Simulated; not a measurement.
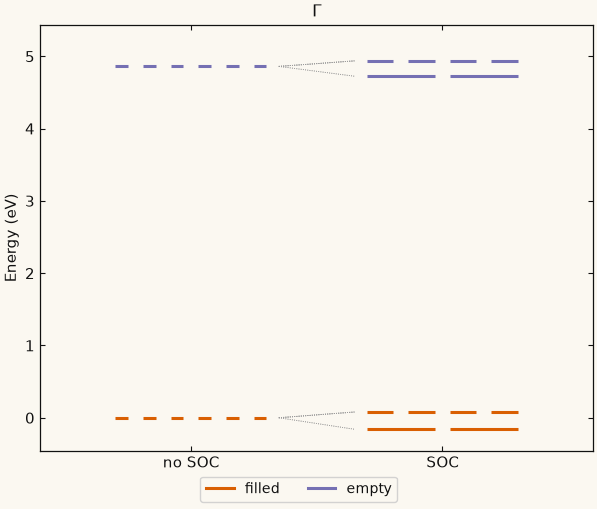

Levels at Γ, each bar one state with spin counted. Zero is the valence top without spin-orbit coupling, and the two sets are aligned on the mean of the six top valence states at Γ.

System: zincblende BAs, space group F-43m, 2 atoms in the primitive cell; cubic a = 4.777 Å. Run without spin-orbit coupling: r2SCAN0, built-in PAW, 5×5×5 k mesh, 500 eV cutoff, Fermi-Dirac smearing of 0.05 eV. Run with it: r2SCAN0, built-in PAW, 5×5×5 k mesh, 500 eV cutoff, Fermi-Dirac smearing of 0.05 eV. Neither carries moments.

How does spin-orbit coupling split the valence top at Γ?

Answer. The threefold valence top at Γ (six states with spin) splits into a fourfold level on top and a twofold one 0.24 eV below it, the split-off level.

What happens to the direct gaps?

Answer. The vertical gap goes from 4.86 to 4.64 eV at Γ. The lowest empty level at Γ is threefold itself and splits by 0.21 eV.

And the smallest gap over all k points computed?

Answer. It narrows from 2.61 eV (valence top at Γ, conduction bottom at (0, 0.4, 0.4) in reduced coordinates) to 2.54 eV.

The k mesh is coarse, so the values aren't converged, least of all with exact exchange. The PAW data sets were made with another functional.

Wall times with 2 atoms in the input: r2SCAN0 single point with spin-orbit coupling, 67 s on 2 threads of Arm Neoverse V1; r2SCAN0 band structure, 2.6 min on 2 threads of Intel Xeon at 2.7 GHz. This isn't a like-for-like benchmark. The hosts were shared, so the times are rough. The program was a development build.
